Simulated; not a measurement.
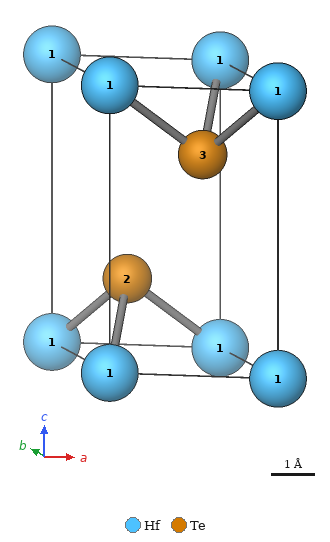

*The starting structure (ball-and-stick view of the cell of the calculation, seen slightly off an axis; atoms are numbered from 1 in the order of the input).*

Near neighbours in the crystal (not all of them lie inside the picture): Hf has 6 Te at 2.93 Å; Te has 3 Hf at 2.93 Å.

# Geometry relaxation, with input and output: HfTe₂ (part 1 of 2)

System: HfTe₂ (P-3m1, 3 atoms in the cell).
Method: DFT PBE+D3(BJ), scalar-relativistic, plane waves, PAW, no spin polarisation.

The structure derives from a Materials Project entry. It belongs to a series of runs on one base structure; here: volume × 1.10, shape and atoms relaxed. Figures and captions count atoms from 1; the log counts them from 0 in places.

## Log
```
Engine: dft, aarch64-unknown-linux-gnu
Pseudopotentials: kind: paw
Pseudopotential: Hf, paw, valence charge 26, recommended cutoff 420 eV (normal), Hf.paw
Pseudopotential: Te, paw, valence charge 16, recommended cutoff 420 eV (normal), Te.paw
Functional definition: PBE
  parameter kappa = 0.804
  parameter beta = 0.06672455060314922
  exchange = pbe_x(kappa = kappa, mu = beta*pi^2/3)
  correlation = pbe_c(beta = beta)
Crystal: 3 atoms, lattice volume = 94.625 Å³
Basis set: ecut = 420 eV, 1859 PW (Γ), exchange–correlation on 54×54×96 points (8 copies of the dense FFT grid, shifted against one another)
Bands: 35, of which v1, the nominal top of the filled ones, is band 29 counted from 1 (28 counted from 0)
Symmetry: 12 space group operations
Space group: P-3m1 (ITA 164), of the structure as read, at distance tolerance 4.6e-5 Å
k-points: 100 of 864
Non-local potential: Hf, projectors of the file, l = 0: 3, l = 1: 2, l = 2: 2, l = 3: 3
Non-local potential: Te, projectors of the file, l = 0: 2, l = 1: 2, l = 2: 2, l = 3: 2
PAW form: soft (Blöchl's): semilocal exchange-correlation on the pseudo side does not see the compensation charge
PAW one-centre angular grid: Hf, 590 points (default); XC on 64 Gauss nodes
PAW one-centre angular grid: Te, 590 points (default); XC on 64 Gauss nodes
Initial density: superposition of atomic densities (neutral atoms: chi_scale 0, normalization atom), corrected by the library's trained network
Initial wavefunctions: pseudopotential atomic-orbital guess
Functional: x = pbe(κ = 0.804, μ = 0.2195149727645171), c = pbe(β = 0.06672455060314922)
SCF iter   1: F=—  HF=-29684.973519 eV  |F-HF|=—  |Δ(HF+E_count)|=         —  Δρ=1.15e-3  dr2=1.83e-3  ethr=1.77e-3  ⟨swp⟩=5.9  Hψ=13407  notcnv=0
preconditioner: auto → LDOS  [metal: Δε(μ)=0.001 eV  Ē_g=11.393 eV  σ=0.100 eV  W_gap=0.00  n_scr=22 (ndim 8)  ℏωp=20.9 eV  f_vac=0.060  D(μ)=0.85/eV (n_scr^D=2)  β→1.0]
SCF iter   2: F=—  HF=-29684.974723 eV  |F-HF|=—  |Δ(HF+E_count)|=   1.20e-3  Δρ=8.79e-4  dr2=3.72e-3  ethr=3.15e-6  ⟨swp⟩=2.9  Hψ=7400  notcnv=0
SCF iter   3: F=—  HF=-29684.974097 eV  |F-HF|=—  |Δ(HF+E_count)|=   6.27e-4  Δρ=2.84e-4  dr2=3.07e-4  ethr=3.15e-6  ⟨swp⟩=2.0  Hψ=6191  notcnv=0
SCF iter   4: F=—  HF=-29684.974050 eV  |F-HF|=—  |Δ(HF+E_count)|=   4.68e-5  Δρ=5.23e-5  dr2=5.22e-6  ethr=5.29e-7  ⟨swp⟩=2.0  Hψ=4035  notcnv=0
SCF iter   5: F=—  HF=-29684.974068 eV  |F-HF|=—  |Δ(HF+E_count)|=   1.82e-5  Δρ=1.26e-5  dr2=4.24e-7  ethr=9.01e-9  ⟨swp⟩=2.0  Hψ=6186  notcnv=0
SCF iter   6: F=-29684.974068 eV  HF=-29684.974068 eV  |F-HF|=1.80e-8  |Δ(HF+E_count)|=   4.62e-8  Δρ=4.28e-6  dr2=2.06e-8  ethr=1.72e-10  ⟨swp⟩=8.9  Hψ=14916  notcnv=0
SCF 1 converged in 6 iterations: F = -29684.974068 eV  dr2 = 2.06e-8
  greatest PAW one-centre occupation: 0.998 electrons in one spin orbital (limit 2), on the Hf atom at site 0 (counted from 0), in its partial waves of l = 3
relax step   1: F+E_penalty+E_count = -29684.97406785 eV  Δ(F+E_penalty+E_count) = +0.000e0 eV  max|allowed force component| = 3.718e-1 eV/Å  Δτ_max = 0.0000 Å  P = -3.499 GPa  Ω = 94.625 Å³  fix = [volume]  reactions: volume -3.499 GPa  (6 SCF iters, dr2 threshold 1.00e-7 eV, accepted)
Initial density: handed on by an earlier stage of this run
Initial wavefunctions: those handed on with the density
iter 1 solved again at ethr=8.76e-5 eV; its pass at ethr=3.10e-3 eV (dr2=5.08e-2 eV) is discarded
SCF iter   1: F=—  HF=-29684.961482 eV  |F-HF|=—  |Δ(HF+E_count)|=         —  Δρ=6.56e-3  dr2=4.72e-2  ethr=8.76e-5  ⟨swp⟩=1.1  Hψ=17189  notcnv=0
preconditioner: auto → LDOS  [metal: Δε(μ)=0.029 eV  Ē_g=11.523 eV  σ=0.100 eV  W_gap=0.16  n_scr=22 (ndim 8)  ℏωp=20.9 eV  f_vac=0.108  D(μ)=0.62/eV (n_scr^D=2)  β→1.0]
SCF iter   2: F=—  HF=-29684.968345 eV  |F-HF|=—  |Δ(HF+E_count)|=   6.86e-3  Δρ=6.32e-3  dr2=7.53e-2  ethr=8.14e-5  ⟨swp⟩=2.5  Hψ=7052  notcnv=0
SCF iter   3: F=—  HF=-29684.946828 eV  |F-HF|=—  |Δ(HF+E_count)|=   2.15e-2  Δρ=8.97e-4  dr2=3.25e-3  ethr=8.14e-5  ⟨swp⟩=2.1  Hψ=6905  notcnv=0
SCF iter   4: F=—  HF=-29684.946343 eV  |F-HF|=—  |Δ(HF+E_count)|=   4.85e-4  Δρ=3.68e-4  dr2=1.32e-4  ethr=5.60e-6  ⟨swp⟩=2.0  Hψ=4060  notcnv=0
SCF iter   5: F=—  HF=-29684.946355 eV  |F-HF|=—  |Δ(HF+E_count)|=   1.20e-5  Δρ=8.90e-5  dr2=5.11e-6  ethr=2.28e-7  ⟨swp⟩=2.0  Hψ=4994  notcnv=0
SCF iter   6: F=—  HF=-29684.946356 eV  |F-HF|=—  |Δ(HF+E_count)|=   6.45e-7  Δρ=3.12e-5  dr2=9.22e-7  ethr=8.82e-9  ⟨swp⟩=2.0  Hψ=6397  notcnv=0
SCF iter   7: F=-29684.946356 eV  HF=-29684.946356 eV  |F-HF|=3.08e-8  |Δ(HF+E_count)|=   1.44e-7  Δρ=8.87e-6  dr2=6.14e-8  ethr=5.17e-10  ⟨swp⟩=6.2  Hψ=15093  notcnv=0
SCF 2 converged in 7 iterations: F = -29684.946356 eV  dr2 = 6.14e-8
  greatest PAW one-centre occupation: 0.998 electrons in one spin orbital (limit 2), on the Hf atom at site 0 (counted from 0), in its partial waves of l = 0
relax step   2: F+E_penalty+E_count = -29684.94635585 eV  Δ(F+E_penalty+E_count) = +2.771e-2 eV  max|allowed force component| = 6.658e-1 eV/Å  Δτ_max = 0.1192 Å  P = +0.664 GPa  Ω = 94.625 Å³  fix = [volume]  (7 SCF iters, dr2 threshold 3.00e-7 eV, rejected (line search))
iter 1 solved again at ethr=2.91e-5 eV; its pass at ethr=3.10e-3 eV (dr2=1.69e-2 eV) is discarded
SCF iter   1: F=—  HF=-29684.998606 eV  |F-HF|=—  |Δ(HF+E_count)|=         —  Δρ=4.02e-3  dr2=1.91e-2  ethr=2.91e-5  ⟨swp⟩=1.4  Hψ=14397  notcnv=0
preconditioner: auto → LDOS  [metal: Δε(μ)=0.021 eV  Ē_g=11.442 eV  σ=0.100 eV  W_gap=0.12  n_scr=22 (ndim 8)  ℏωp=20.9 eV  f_vac=0.075  D(μ)=0.76/eV (n_scr^D=2)  β→1.0]
SCF iter   2: F=—  HF=-29685.003295 eV  |F-HF|=—  |Δ(HF+E_count)|=   4.69e-3  Δρ=4.15e-3  dr2=4.14e-2  ethr=2.91e-5  ⟨swp⟩=2.8  Hψ=7081  notcnv=0
SCF iter   3: F=—  HF=-29684.993000 eV  |F-HF|=—  |Δ(HF+E_count)|=   1.03e-2  Δρ=5.69e-4  dr2=2.38e-4  ethr=2.91e-5  ⟨swp⟩=2.0  Hψ=6561  notcnv=0
SCF iter   4: F=—  HF=-29684.992983 eV  |F-HF|=—  |Δ(HF+E_count)|=   1.72e-5  Δρ=1.80e-4  dr2=4.18e-5  ethr=4.10e-7  ⟨swp⟩=2.0  Hψ=6307  notcnv=0
SCF iter   5: F=—  HF=-29684.993003 eV  |F-HF|=—  |Δ(HF+E_count)|=   1.94e-5  Δρ=3.98e-5  dr2=1.49e-6  ethr=7.20e-8  ⟨swp⟩=3.0  Hψ=6378  notcnv=0
SCF iter   6: F=—  HF=-29684.993002 eV  |F-HF|=—  |Δ(HF+E_count)|=   5.93e-7  Δρ=1.57e-5  dr2=2.09e-7  ethr=2.57e-9  ⟨swp⟩=2.0  Hψ=6401  notcnv=0
SCF iter   7: F=—  HF=-29684.993002 eV  |F-HF|=—  |Δ(HF+E_count)|=   3.83e-8  Δρ=5.13e-6  dr2=1.43e-8  ethr=3.61e-10  ⟨swp⟩=2.0  Hψ=6394  notcnv=0
SCF iter   8: F=—  HF=-29684.993002 eV  |F-HF|=—  |Δ(HF+E_count)|=   1.89e-8  Δρ=1.53e-6  dr2=1.14e-9  ethr=2.47e-11  ⟨swp⟩=3.0  Hψ=6196  notcnv=0
SCF iter   9: F=-29684.993002 eV  HF=-29684.993002 eV  |F-HF|=3.27e-11  |Δ(HF+E_count)|=   2.21e-9  Δρ=2.04e-7  dr2=2.47e-11  ethr=1.00e-12  ⟨swp⟩=5.2  Hψ=13546  notcnv=0
SCF 3 converged in 9 iterations: F = -29684.993002 eV  dr2 = 2.47e-11
relax step   3: F+E_penalty+E_count = -29684.99300190 eV  Δ(F+E_penalty+E_count) = -1.893e-2 eV  max|allowed force component| = 1.733e-2 eV/Å  Δτ_max = 0.0479 Å  P = -1.975 GPa  Ω = 94.625 Å³  energy of the carried Pulay correction = -1.085e-17 eV  fix = [volume]  reactions: volume -1.975 GPa  (9 SCF iters, accepted)
iter 1 solved again at ethr=6.67e-7 eV; its pass at ethr=3.10e-3 eV (dr2=3.87e-4 eV) is discarded
SCF iter   1: F=—  HF=-29684.993480 eV  |F-HF|=—  |Δ(HF+E_count)|=         —  Δρ=5.13e-4  dr2=3.51e-4  ethr=6.67e-7  ⟨swp⟩=3.0  Hψ=16339  notcnv=0
preconditioner: auto → LDOS  [metal: Δε(μ)=0.042 eV  Ē_g=11.451 eV  σ=0.100 eV  W_gap=0.23  n_scr=22 (ndim 8)  ℏωp=20.9 eV  f_vac=0.082  D(μ)=0.81/eV (n_scr^D=2)  β→1.0]
SCF iter   2: F=—  HF=-29684.993464 eV  |F-HF|=—  |Δ(HF+E_count)|=   1.56e-5  Δρ=3.46e-4  dr2=2.09e-4  ethr=6.05e-7  ⟨swp⟩=2.0  Hψ=6308  notcnv=0
SCF iter   3: F=—  HF=-29684.993412 eV  |F-HF|=—  |Δ(HF+E_count)|=   5.26e-5  Δρ=5.43e-5  dr2=5.93e-6  ethr=3.60e-7  ⟨swp⟩=2.0  Hψ=5516  notcnv=0
SCF iter   4: F=—  HF=-29684.993419 eV  |F-HF|=—  |Δ(HF+E_count)|=   7.52e-6  Δρ=2.17e-5  dr2=6.21e-7  ethr=1.02e-8  ⟨swp⟩=2.0  Hψ=6390  notcnv=0
SCF iter   5: F=-29684.993419 eV  HF=-29684.993419 eV  |F-HF|=6.06e-9  |Δ(HF+E_count)|=   2.40e-7  Δρ=5.14e-6  dr2=1.88e-8  ethr=8.47e-11  ⟨swp⟩=4.2  Hψ=17177  notcnv=0
SCF 4 converged in 5 iterations: F = -29684.993419 eV  dr2 = 1.88e-8
relax step   4: F+E_penalty+E_count = -29684.99341884 eV  Δ(F+E_penalty+E_count) = -4.169e-4 eV  max|allowed force component| = 6.988e-3 eV/Å  Δτ_max = 0.0057 Å  P = -1.806 GPa  Ω = 94.625 Å³  energy of the carried Pulay correction = +5.425e-18 eV  fix = [volume]  reactions: volume -1.806 GPa  (5 SCF iters, dr2 threshold 4.91e-8 eV, accepted)
Initial wavefunctions: pseudopotential atomic-orbital guess (no wavefunctions were taken with the density)
iter 1 solved again at ethr=4.18e-7 eV; its pass at ethr=3.10e-3 eV (dr2=2.42e-4 eV) is discarded
SCF iter   1: F=—  HF=-29684.993133 eV  |F-HF|=—  |Δ(HF+E_count)|=         —  Δρ=1.16e-4  dr2=3.08e-7  ethr=4.18e-7  ⟨swp⟩=3.6  Hψ=21424  notcnv=0
eigensolver tolerance schedule: the retry pair's looser diagonalisation over-reported the residual by 785.24 of it (diagonalisation noise at 0.12 of the residual, at the tolerance the schedule requests for it); recorded, not acted on — ethr = c·dr2/N_el stays at c = 1.0e-1
preconditioner: auto → LDOS  [metal: Δε(μ)=0.042 eV  Ē_g=11.449 eV  σ=0.100 eV  W_gap=0.23  n_scr=22 (ndim 8)  ℏωp=20.9 eV  f_vac=0.081  D(μ)=0.80/eV (n_scr^D=2)  β→1.0]
SCF iter   2: F=—  HF=-29684.993424 eV  |F-HF|=—  |Δ(HF+E_count)|=   2.91e-4  Δρ=5.58e-6  dr2=5.41e-8  ethr=5.32e-10  ⟨swp⟩=3.2  Hψ=7055  notcnv=0
SCF iter   3: F=—  HF=-29684.993424 eV  |F-HF|=—  |Δ(HF+E_count)|=   3.90e-8  Δρ=4.76e-6  dr2=3.18e-8  ethr=9.32e-11  ⟨swp⟩=2.1  Hψ=6424  notcnv=0
SCF iter   4: F=—  HF=-29684.993424 eV  |F-HF|=—  |Δ(HF+E_count)|=   1.90e-8  Δρ=1.73e-6  dr2=6.24e-9  ethr=5.48e-11  ⟨swp⟩=2.0  Hψ=6390  notcnv=0
SCF iter   5: F=—  HF=-29684.993424 eV  |F-HF|=—  |Δ(HF+E_count)|=  4.84e-10  Δρ=4.61e-7  dr2=2.01e-10  ethr=1.08e-11  ⟨swp⟩=3.0  Hψ=6505  notcnv=0
SCF iter   6: F=-29684.993424 eV  HF=-29684.993424 eV  |F-HF|=3.64e-12  |Δ(HF+E_count)|=  1.46e-11  Δρ=7.98e-8  dr2=1.46e-11  ethr=1.00e-12  ⟨swp⟩=5.7  Hψ=13796  notcnv=0
SCF 5 converged in 6 iterations: F = -29684.993424 eV  dr2 = 1.46e-11
relax step   5: F+E_penalty+E_count = -29684.99342412 eV  Δ(F+E_penalty+E_count) = -5.285e-6 eV  max|allowed force component| = 7.003e-3 eV/Å  Δτ_max = 0.0000 Å  P = -1.805 GPa  Ω = 94.625 Å³  fix = [volume]  reactions: volume -1.805 GPa  stress off target by 5.17e-2 GPa on what of the cell is left free  SCF on the basis re-selected at this cell (its energy is not comparable with the rows above)  (6 SCF iters)
```

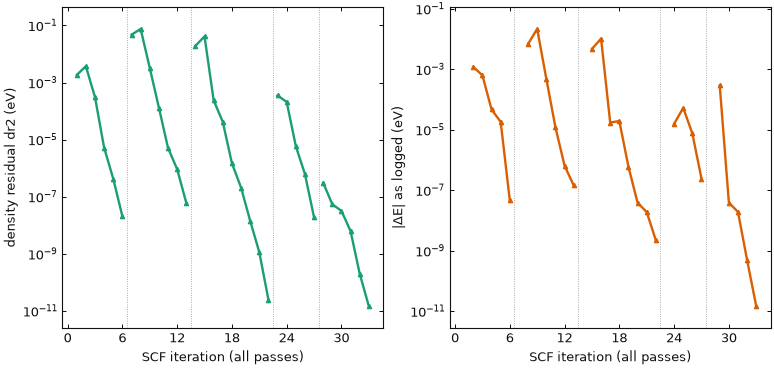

*Convergence of the self-consistent field: density residual dr2 and size of the energy change against the SCF iteration. The dotted lines part the SCF passes of the relaxation: geometry steps, rejected trials and re-solves on a re-selected basis.*

The 5 passes take 5 to 9 iterations each, 33 in all.

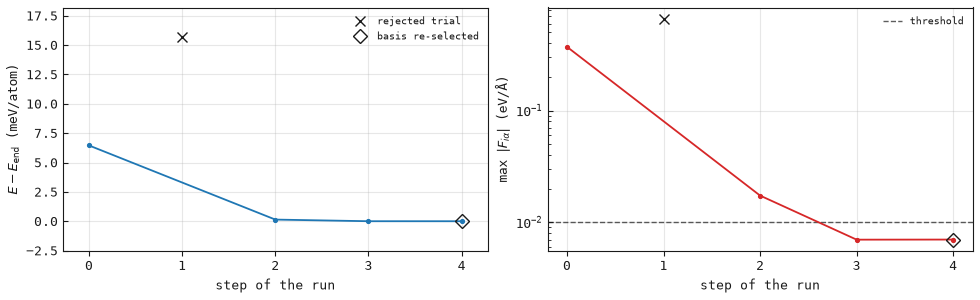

*Progress of the relaxation, step by step (the first geometry is step 0 here and step 1 in the log).*

The PBE+D3(BJ) fixed-volume relaxation behind this (3 atoms in its input) took 68 s on one thread of Arm Neoverse V2, with a peak memory of 0.54 GiB. Command: `dft run input.yaml --threads 1 --pin off --max-ram 2560MiB --backend cpu --events-out ev --progress --plain --runs-dir out`. The host was shared, so the time is rough. The program was a development build.
